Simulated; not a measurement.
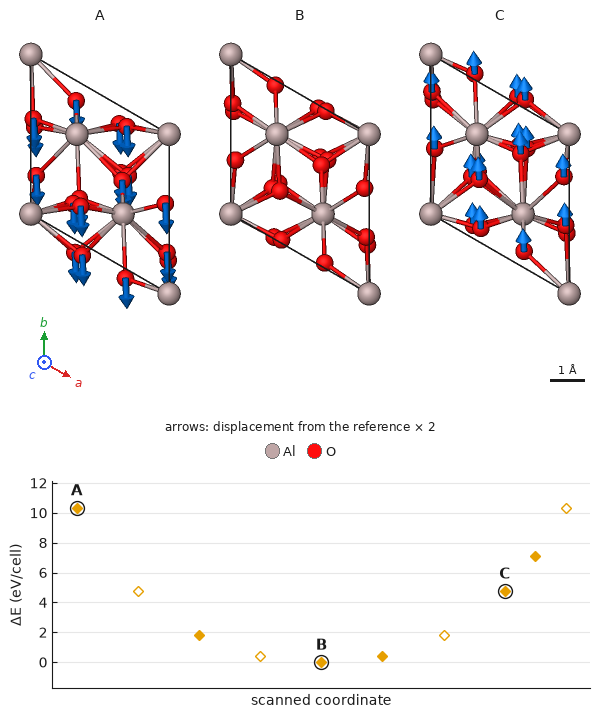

Frames of a one-coordinate scan of a crystal of Al$_{2}$O$_{3}$ (R-3). Hollow markers are points alike by symmetry, not computed again. The picture is a ball-and-stick view of the conventional cell (3 times the calculation's cell), repeated 1 × 1 × 1 with one cell outlined, seen along the c axis. Blue arrows: displacements from the reference. Lengths and directions refer to the drawn axes.

Level of theory: DFT r2SCAN, scalar-relativistic, plane waves, PAW. Settings: plane-wave cutoff 500 eV; k-point mesh 6 × 6 × 6; occupations gaussian; smearing width 0.05 eV; no spin polarisation. Energies (free energies at the smearing named) are counted from the relaxed crystal.

Q: What is being scanned?

A: The whole O sublattice is shifted rigidly, towards the nearest copy of atom 3 (Al) at 1.828 Å, all else fixed. In the frames the displacement is −0.50 Å (A), 0.00 Å (B), 0.375 Å (C). The lowest computed point lies at the displacement 0.00 Å (0.00 eV/cell). The well is symmetric. At the highest point the shortest interatomic distance is 1.33 Å, against 1.83 Å in the reference. The distortion takes the space group from R-3 to P1.

Cost: 6 of the runs behind this (r2SCAN single point; inputs of 10 atoms) took 9.8 to 62 s of wall time each (median 47 s), on 2 threads of Arm Neoverse V1 or Arm Neoverse V2. Launch command: `dft run input.yaml --threads 2 --pin off --max-ram 5120MiB --backend cpu --events-out ev --progress --plain --runs-dir out`. The hosts were shared with other jobs. The program was a development build.
